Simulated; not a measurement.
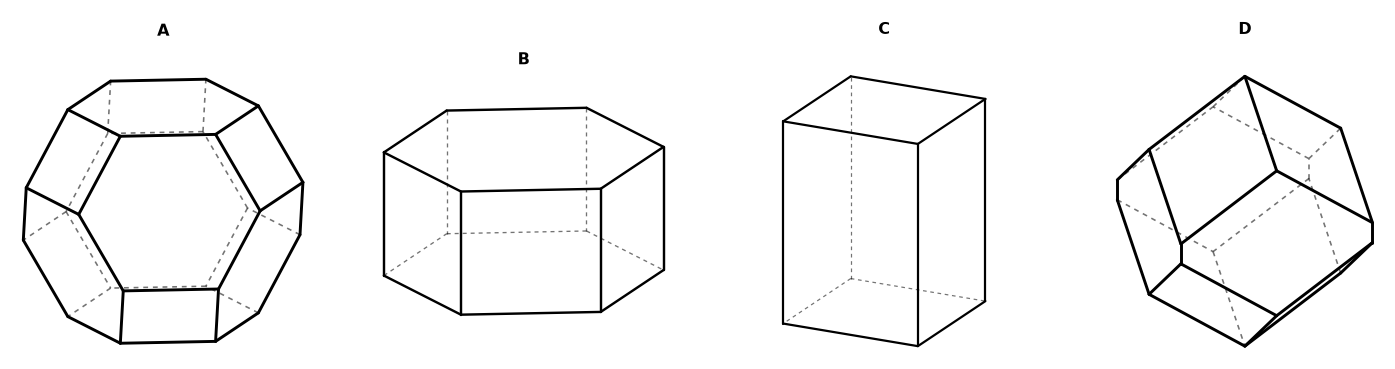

First Brillouin zones computed for the structures below (computed or model cells, partly hypothetical), each scaled to its frame and seen from the same direction (third Cartesian axis up).

> Match each zone to its crystal.
1. Cu, No. 139, I4/mmm, a = 2.96 Å, b = 2.96 Å, c = 2.75 Å, α = 90.00°, β = 90.00°, γ = 90.00°
2. Ti2O, P-3m1, No. 164, a = 2.88 Å, b = 2.88 Å, c = 4.64 Å, α = 90.00°, β = 90.00°, γ = 120.00°
3. Si, R-3m (No. 166, hexagonal axes), a = 3.77 Å, b = 3.77 Å, c = 9.59 Å, α = 90.00°, β = 90.00°, γ = 120.00°
4. IrO2, P4_2/mnm (No. 136), a = 4.53 Å, b = 4.53 Å, c = 3.18 Å, α = 90.00°, β = 90.00°, γ = 90.00°

A is 3 (rhombohedral, a truncated octahedron); B is 2 (primitive hexagonal, a hexagonal prism); C is 4 (primitive tetragonal, a parallelepiped); D is 1 (body-centred tetragonal, an elongated dodecahedron).

Time and hardware: 4 timed runs behind this took 15 to 73 s of wall time each, on one thread of Arm Neoverse V2 (where recorded). Some hosts were shared with other jobs. The program was a development build.
